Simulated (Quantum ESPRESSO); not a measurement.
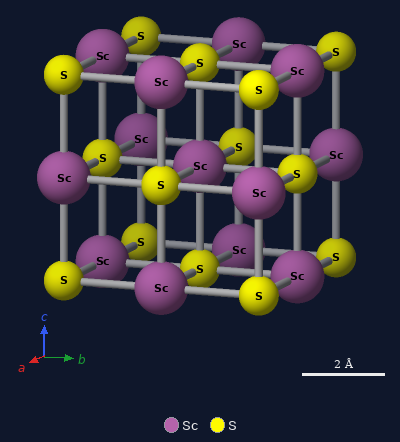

**Figure 1.** The input geometry (ball-and-stick view of the cell 4 times as large as that of the calculation, set on its symmetry axes, seen slightly off an axis). Near neighbours in the crystal (not all of them lie inside the picture): Sc has 6 S at 2.58 Å; S has 6 Sc at 2.58 Å.

**ScS: band-structure run (part 1 of 2)**

The run: band-structure run of ScS (Fm-3m, 2 atoms in the cell). Method and program: Kohn-Sham DFT of a periodic cell, LDA, PseudoDojo 0.4.1 SR LDA standard, no spin polarisation (Quantum ESPRESSO 7.5).

The structure derives from an entry of the Crystallography Open Database.

Log
```
This program is part of the open-source Quantum ESPRESSO suite
     for quantum simulation of materials; please cite
         "P. Giannozzi et al., J. Phys.:Condens. Matter 21 395502 (2009);
         "P. Giannozzi et al., J. Phys.:Condens. Matter 29 465901 (2017);
         "P. Giannozzi et al., J. Chem. Phys. 152 154105 (2020);
          URL
     in publications or presentations arising from this work. More details at

     Message from routine setup:
     using ibrav=0 with symmetry is DISCOURAGED, use correct ibrav instead

     G-vector sticks info
     --------------------
     sticks:   dense  smooth     PW     G-vecs:    dense   smooth      PW
     Sum        1027    1027    313                21595    21595    3527

     Using Slab Decomposition

     bravais-lattice index     =            0
     lattice parameter (alat)  =       6.9030  a.u.
     unit-cell volume          =     232.5947 (a.u.)^3
     number of atoms/cell      =            2
     number of atomic types    =            2
     number of electrons       =        17.00
     number of Kohn-Sham states=           15
     kinetic-energy cutoff     =      78.0000  Ry
     charge density cutoff     =     312.0000  Ry
     scf convergence threshold =      4.0E-10
     mixing beta               =       0.5000
     number of iterations used =            8  plain     mixing
     Exchange-correlation= SLA  PW   NOGX NOGC
                           (   1   4   0   0   0   0   0)

     celldm(1)=   6.903006  celldm(2)=   0.000000  celldm(3)=   0.000000
     celldm(4)=   0.000000  celldm(5)=   0.000000  celldm(6)=   0.000000

     crystal axes: (cart. coord. in units of alat)
               a(1) = (   0.000000   0.707107   0.707107 )
               a(2) = (   0.707107   0.000000   0.707107 )
               a(3) = (   0.707107   0.707107   0.000000 )

     reciprocal axes: (cart. coord. in units 2 pi/alat)
               b(1) = ( -0.707107  0.707107  0.707107 )
               b(2) = (  0.707107 -0.707107  0.707107 )
               b(3) = (  0.707107  0.707107 -0.707107 )

     PseudoPot. # 1 for Sc read from file:
     Sc.upf
     Pseudo is Norm-conserving + core correction, Zval = 11.0
     Generated using ONCVPSP code by D. R. Hamann
     Using radial grid of 1622 points,  6 beta functions with:
                l(1) =   0
                l(2) =   0
                l(3) =   1
                l(4) =   1
                l(5) =   2
                l(6) =   2

     PseudoPot. # 2 for S  read from file:
     S.upf
     Pseudo is Norm-conserving + core correction, Zval =  6.0
     Generated using ONCVPSP code by D. R. Hamann
     Using radial grid of 1132 points,  6 beta functions with:
                l(1) =   0
                l(2) =   0
                l(3) =   1
                l(4) =   1
                l(5) =   2
                l(6) =   2

     atomic species   valence    mass     pseudopotential
     Sc               11.00    44.95590     Sc( 1.00)
     S                 6.00    32.06000     S ( 1.00)

     48 Sym. Ops., with inversion, found

   Cartesian axes

     site n.     atom                  positions (alat units)
         1        Sc     tau(   1) = (   0.7071068   0.7071068   0.7071068  )
         2        S      tau(   2) = (   0.0000000   0.0000000   0.0000000  )

     number of k points=    35  Fermi-Dirac smearing, width (Ry)=  0.0037
                       cart. coord. in units 2pi/alat
        k(    1) = (   0.0000000   0.0000000   0.0000000), wk =   0.0027435
        k(    2) = (   0.0785674   0.0785674  -0.0785674), wk =   0.0219479
        k(    3) = (   0.1571348   0.1571348  -0.1571348), wk =   0.0219479
        k(    4) = (   0.2357023   0.2357023  -0.2357023), wk =   0.0219479
        k(    5) = (   0.3142697   0.3142697  -0.3142697), wk =   0.0219479
        k(    6) = (   0.1571348   0.0000000  -0.0000000), wk =   0.0164609
        k(    7) = (   0.2357023   0.0785674  -0.0785674), wk =   0.0658436
        k(    8) = (   0.3142697   0.1571348  -0.1571348), wk =   0.0658436
        k(    9) = (   0.3928371   0.2357023  -0.2357023), wk =   0.0658436
        k(   10) = (  -0.2357023  -0.3928371   0.3928371), wk =   0.0658436
        k(   11) = (  -0.1571348  -0.3142697   0.3142697), wk =   0.0658436
        k(   12) = (  -0.0785674  -0.2357023   0.2357023), wk =   0.0658436
        k(   13) = (  -0.0000000  -0.1571348   0.1571348), wk =   0.0329218
        k(   14) = (   0.3142697   0.0000000  -0.0000000), wk =   0.0164609
        k(   15) = (   0.3928371   0.0785674  -0.0785674), wk =   0.0658436
        k(   16) = (   0.4714045   0.1571348  -0.1571348), wk =   0.0658436
        k(   17) = (  -0.1571348  -0.4714045   0.4714045), wk =   0.0658436
        k(   18) = (  -0.0785674  -0.3928371   0.3928371), wk =   0.0658436
        k(   19) = (  -0.0000000  -0.3142697   0.3142697), wk =   0.0329218
        k(   20) = (   0.4714045   0.0000000  -0.0000000), wk =   0.0164609
        k(   21) = (   0.5499719   0.0785674  -0.0785674), wk =   0.0658436
        k(   22) = (  -0.0785674  -0.5499719   0.5499719), wk =   0.0658436
        k(   23) = (  -0.0000000  -0.4714045   0.4714045), wk =   0.0329218
        k(   24) = (   0.6285394   0.0000000  -0.0000000), wk =   0.0164609
        k(   25) = (  -0.0000000  -0.6285394   0.6285394), wk =   0.0329218
        k(   26) = (   0.3142697   0.1571348  -0.0000000), wk =   0.0658436
        k(   27) = (   0.3928371   0.2357023  -0.0785674), wk =   0.1316872
        k(   28) = (  -0.2357023  -0.3928371   0.5499719), wk =   0.1316872
        k(   29) = (   0.4714045   0.1571348  -0.0000000), wk =   0.0658436
        k(   30) = (  -0.1571348  -0.4714045   0.6285394), wk =   0.1316872
        k(   31) = (  -0.0785674  -0.3928371   0.5499719), wk =   0.1316872
        k(   32) = (  -0.0000000  -0.3142697   0.4714045), wk =   0.0658436
        k(   33) = (  -0.0785674  -0.5499719   0.7071068), wk =   0.0658436
        k(   34) = (  -0.0000000  -0.4714045   0.6285394), wk =   0.0658436
        k(   35) = (  -0.0785674  -0.3928371   0.7071068), wk =   0.0658436

     Dense  grid:    21595 G-vectors     FFT dimensions: (  40,  40,  40)

     Initial potential from superposition of free atoms

     starting charge      16.9977, renormalised to      17.0000
     Starting wfcs are   14 randomized atomic wfcs +    1 random wfcs

     Self-consistent Calculation

     iteration #  1     ecut=    78.00 Ry     beta= 0.50
     Davidson diagonalization with overlap
     ethr =  1.00E-02,  avg # of iterations =  4.2

     Threshold (ethr) on eigenvalues was too large:
     Diagonalizing with lowered threshold

     Davidson diagonalization with overlap
     ethr =  2.25E-04,  avg # of iterations =  3.4

     total energy              =    -119.13650625 Ry
     estimated scf accuracy    <       0.04390237 Ry

     iteration #  2     ecut=    78.00 Ry     beta= 0.50
     Davidson diagonalization with overlap
     ethr =  2.58E-04,  avg # of iterations =  2.4

     total energy              =    -119.14789656 Ry
     estimated scf accuracy    <       0.00876765 Ry

     iteration #  3     ecut=    78.00 Ry     beta= 0.50
     Davidson diagonalization with overlap
     ethr =  5.16E-05,  avg # of iterations =  2.3

     total energy              =    -119.14948079 Ry
     estimated scf accuracy    <       0.00056568 Ry

     iteration #  4     ecut=    78.00 Ry     beta= 0.50
     Davidson diagonalization with overlap
     ethr =  3.33E-06,  avg # of iterations =  5.4

     total energy              =    -119.14950527 Ry
     estimated scf accuracy    <       0.00002349 Ry

     iteration #  5     ecut=    78.00 Ry     beta= 0.50
     Davidson diagonalization with overlap
     ethr =  1.38E-07,  avg # of iterations =  2.8

     total energy              =    -119.14951320 Ry
     estimated scf accuracy    <       0.00000677 Ry

     iteration #  6     ecut=    78.00 Ry     beta= 0.50
     Davidson diagonalization with overlap
     ethr =  3.98E-08,  avg # of iterations =  2.3

     total energy              =    -119.14951487 Ry
     estimated scf accuracy    <       0.00000012 Ry

     iteration #  7     ecut=    78.00 Ry     beta= 0.50
     Davidson diagonalization with overlap
     ethr =  6.77E-10,  avg # of iterations =  3.0

     total energy              =    -119.14951491 Ry
     estimated scf accuracy    <       0.00000001 Ry

     iteration #  8     ecut=    78.00 Ry     beta= 0.50
     Davidson diagonalization with overlap
     ethr =  6.30E-11,  avg # of iterations =  2.0

     total energy              =    -119.14951491 Ry
     estimated scf accuracy    <          2.0E-09 Ry

     iteration #  9     ecut=    78.00 Ry     beta= 0.50
     Davidson diagonalization with overlap
     ethr =  1.17E-11,  avg # of iterations =  2.9

     End of self-consistent calculation

          k = 0.0000 0.0000 0.0000 (  2733 PWs)   bands (ev):

   -37.5842 -16.4692 -16.4692 -16.4692  -3.3032   9.2762   9.2762   9.2762
    11.8218  11.8218  11.8218  12.3303  12.3303  14.7703  20.8588

          k = 0.0786 0.0786-0.0786 (  2710 PWs)   bands (ev):

   -37.5821 -16.4942 -16.4714 -16.4714  -3.1625   8.4442   8.8524   8.8524
    12.0373  12.0373  12.0624  12.9078  12.9078  15.4283  20.6426

          k = 0.1571 0.1571-0.1571 (  2707 PWs)   bands (ev):

   -37.5765 -16.5565 -16.4770 -16.4770  -2.7803   6.9511   8.1292   8.1292
    12.4083  12.5428  12.5428  14.1646  14.1646  16.5589  20.0123

          k = 0.2357 0.2357-0.2357 (  2695 PWs)   bands (ev):

   -37.5702 -16.6260 -16.4832 -16.4832  -2.2834   5.6049   7.5511   7.5511
    12.9368  13.2358  13.2358  15.5193  15.5193  16.2686  19.7637

          k = 0.3143 0.3143-0.3143 (  2719 PWs)   bands (ev):

   -37.5661 -16.6706 -16.4873 -16.4873  -1.9046   4.7876   7.2437   7.2437
    13.7833  13.8287  13.8287  15.0195  16.6075  16.6075  18.4673

          k = 0.1571 0.0000-0.0000 (  2701 PWs)   bands (ev):

   -37.5813 -16.4927 -16.4768 -16.4768  -3.1220   8.0578   8.9301   8.9301
    11.5346  12.4238  12.4626  12.4626  13.1926  15.8033  20.7876

          k = 0.2357 0.0786-0.0786 (  2714 PWs)   bands (ev):

   -37.5769 -16.5382 -16.4848 -16.4809  -2.8383   7.0639   8.2843   8.4421
    11.5989  12.6843  12.9501  13.3655  14.0736  16.9957  20.2647

          k = 0.3143 0.1571-0.1571 (  2707 PWs)   bands (ev):

   -37.5709 -16.6020 -16.4917 -16.4880  -2.4036   5.9716   7.5498   7.8420
    12.0665  13.3252  13.4860  14.4463  15.3020  17.2121  19.6362

          k = 0.3928 0.2357-0.2357 (  2711 PWs)   bands (ev):

   -37.5661 -16.6519 -16.4971 -16.4942  -1.9998   5.1160   7.1434   7.4065
    12.7921  13.9055  14.0638  15.4707  15.4783  16.9804  18.4566

          k =-0.2357-0.3928 0.3928 (  2719 PWs)   bands (ev):

   -37.5647 -16.6659 -16.5037 -16.4912  -1.8669   4.8592   7.0803   7.2321
    13.5323  13.8530  14.0018  15.2366  16.2426  16.4981  18.6426

          k =-0.1571-0.3143 0.3143 (  2700 PWs)   bands (ev):

   -37.5674 -16.6381 -16.5043 -16.4841  -2.1049   5.3352   7.3353   7.3447
    13.0623  13.2622  13.9769  14.9423  16.0942  16.5980  19.3281

          k =-0.0786-0.2357 0.2357 (  2701 PWs)   bands (ev):

   -37.5730 -16.5817 -16.4977 -16.4762  -2.5436   6.3436   7.7270   7.8698
    12.5967  12.6034  13.3091  13.8668  15.4405  16.9074  19.8409

          k =-0.0000-0.1571 0.1571 (  2719 PWs)   bands (ev):

   -37.5788 -16.5245 -16.4849 -16.4712  -2.9476   7.5281   8.3027   8.5399
    12.1353  12.3083  12.5915  12.9989  14.0467  16.3193  20.3109

          k = 0.3143 0.0000-0.0000 (  2698 PWs)   bands (ev):

   -37.5740 -16.5468 -16.4960 -16.4960  -2.6997   6.5606   8.4380   8.4380
    10.9075  12.6700  13.6179  13.6179  14.0307  18.2832  20.0335

          k = 0.3928 0.0786-0.0786 (  2705 PWs)   bands (ev):

   -37.5692 -16.5869 -16.5065 -16.5054  -2.4159   6.0183   7.8511   8.0970
    11.0226  13.1098  13.9993  14.1542  14.7948  18.3634  18.9253

          k = 0.4714 0.1571-0.1571 (  2707 PWs)   bands (ev):

   -37.5646 -16.6246 -16.5220 -16.5085  -2.1008   5.5969   7.1034   7.6735
    11.6707  13.9038  14.2748  14.5379  15.4138  17.5045  18.3197

          k =-0.1571-0.4714 0.4714 (  2692 PWs)   bands (ev):

   -37.5625 -16.6395 -16.5388 -16.5039  -1.9089   5.3488   6.7432   7.3732
    12.5951  13.9946  14.0606  15.1836  15.4160  17.0181  18.7529

          k =-0.0786-0.3928 0.3928 (  2702 PWs)   bands (ev):

   -37.5638 -16.6290 -16.5448 -16.4938  -1.9571   5.3954   6.8431   7.2815
    13.4952  13.5009  13.7268  14.4430  16.4889  16.6939  19.1508

          k =-0.0000-0.3143 0.3143 (  2718 PWs)   bands (ev):

   -37.5680 -16.6062 -16.5287 -16.4828  -2.2184   5.7655   7.2990   7.4122
    12.9500  13.2943  13.5309  14.1442  16.5637  16.6958  19.2860

          k = 0.4714 0.0000-0.0000 (  2690 PWs)   bands (ev):

   -37.5658 -16.5996 -16.5179 -16.5179  -2.3221   5.8538   8.1450   8.1450
    10.3139  12.9687  14.3483  14.3483  14.7758  17.0168  20.6743

          k = 0.5500 0.0786-0.0786 (  2710 PWs)   bands (ev):

   -37.5624 -16.6180 -16.5335 -16.5235  -2.1632   5.7965   7.5807   7.9359
    10.5989  13.4035  14.4203  14.4262  15.2157  16.1929  20.1634

          k =-0.0786-0.5500 0.5500 (  2688 PWs)   bands (ev):

   -37.5605 -16.6163 -16.5632 -16.5195  -2.0045   5.9259   6.6810   7.6266
    11.4382  14.1757  14.3088  14.3745  14.8819  16.8846  19.5949

          k =-0.0000-0.4714 0.4714 (  2708 PWs)   bands (ev):

   -37.5611 -16.6026 -16.5858 -16.5078  -1.9191   5.8178   6.3656   7.3818
    12.5199  13.8674  14.1498  14.3557  15.4497  17.4695  19.4555

          k = 0.6285 0.0000-0.0000 (  2730 PWs)   bands (ev):

   -37.5605 -16.6293 -16.5323 -16.5323  -2.1644   5.8257   8.0359   8.0359
     9.9739  13.1758  14.4748  14.4748  15.0679  15.4822  20.8351

          k =-0.0000-0.6285 0.6285 (  2702 PWs)   bands (ev):

   -37.5597 -16.6271 -16.5455 -16.5307  -2.1041   5.9075   7.4680   7.8979
    10.4472  13.5197  14.4056  14.4487  14.8287  15.9137  20.6045

          k = 0.3143 0.1571-0.0000 (  2704 PWs)   bands (ev):

   -37.5723 -16.5727 -16.5053 -16.4844  -2.5472   6.3361   7.8896   7.9672
    11.6891  13.0572  13.4758  13.7488  14.9932  17.8083  19.7295

          k = 0.3928 0.2357-0.0786 (  2713 PWs)   bands (ev):

   -37.5670 -16.6151 -16.5211 -16.4921  -2.1848   5.6711   7.2791   7.5296
    12.1985  13.5798  14.0205  14.2979  15.7733  17.5919  18.7543

          k =-0.2357-0.3928 0.5500 (  2697 PWs)   bands (ev):
```

Cost: the LDA band structure behind this (2 atoms in its input) needed 49 s of wall time on one thread of Arm Neoverse V1. The host was shared with other jobs.
